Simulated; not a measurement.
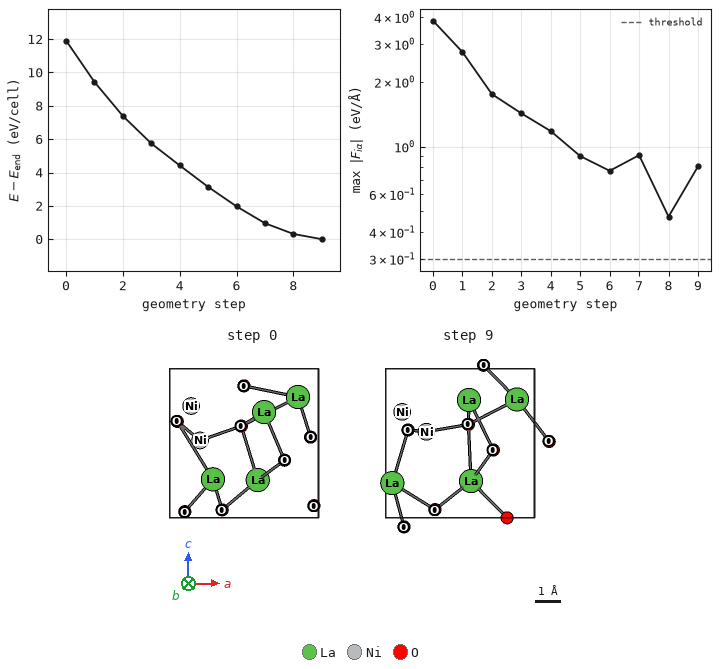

First and last geometry of a relaxation of an amorphous cell of composition La$_{2}$NiO$_{4}$ (coarse preliminary run), with the history of the run. A ball-and-stick model of the cell of the calculation, seen along the b axis.

All numbers below come from DFT PBEsol, scalar-relativistic, plane waves, PAW. Settings: plane-wave cutoff 420 eV; k-point mesh 1 × 1 × 1; occupations gaussian; smearing width 0.1 eV; collinear spin; atoms relaxed in a fixed cell; force threshold 0.3 eV/Å; at most 10 steps.

Q: Read the history and describe the run.

A: The relaxation stopped without meeting its thresholds, so the last structure isn't shown to be converged. It used up its limit of 10 steps. After 9 geometry steps the energy has fallen by 11.917 eV per cell of the calculation. The largest force component goes from 3.9 to 0.81 eV/Å. The atom that moves furthest is a La atom (1.50 Å roughly along −a). By element the largest moves are La 1.50 Å, O 1.30 Å, Ni 0.73 Å. The lattice vectors keep their values. Among the contacts that change: La–La 3.520 → 4.973 Å, La–O 2.729 → 4.000 Å, La–La 3.432 → 4.590 Å, La–O 3.307 → 2.399 Å. New near contacts form, among them: La–O (3.14 → 2.34 Å), La–O (3.17 → 2.35 Å), La–O (3.20 → 2.43 Å), La–O (3.31 → 2.40 Å). Near contacts open, among them: La–O (2.73 → 4.00 Å). Bond angles that change, for instance: O–La–O 74.2° → 133.7°, La–O–Ni 73.4° → 121.2°, O–La–O 76.0° → 118.0°.

Limits of the set-up: the periodic images lie only 6.0 Å apart, so the values are limited by the cell's size.

Timing: the PBEsol relaxation behind this (14 atoms in its input) lasted 12 s of wall time on 8 threads of Arm Neoverse V2, with a peak memory of 0.49 GiB. Command: `dft run input.yaml --threads 8 --pin off --max-ram 14336MiB --backend cpu --events-out ev --progress --plain --runs-dir out`. The host was shared, so the time is rough. The program was a development build.
